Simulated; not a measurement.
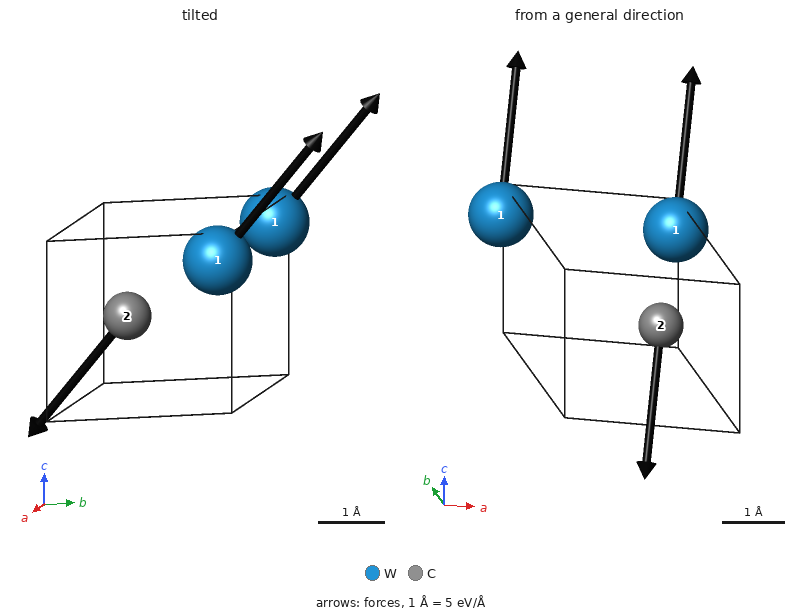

This spheres-only model is shown slightly off an axis and from a general direction. The frame is the simulation cell; atoms at its boundary are shown with their periodic copies. The arrows are the computed forces on the atoms.

System: WC. Level of theory and settings: DFT PBEsol, scalar-relativistic, plane waves, PAW, E_cut = 420 eV, an 18×18×16 k-point grid, Gaussian smearing of 0.15 eV, no spin polarisation.

Would an optimiser stop at this geometry?

No. The atoms still feel forces of up to about 11 eV/Å, far above a usual threshold of 0.01 to 0.03 eV/Å.

Which atom has the biggest force on it?

W1 and C2, about 11 eV/Å.

The structure was taken from a measured structure from the Crystallography Open Database. The cell was then strained or its atoms displaced on purpose. The program was used for an electronic-structure calculation on it.

Time and hardware: the PBEsol single point behind this (2 atoms in its input) took 52 s of wall time on one thread of Arm Neoverse V1, with a peak memory of 0.69 GiB. The host was shared, so the time is rough. The program was a development build.
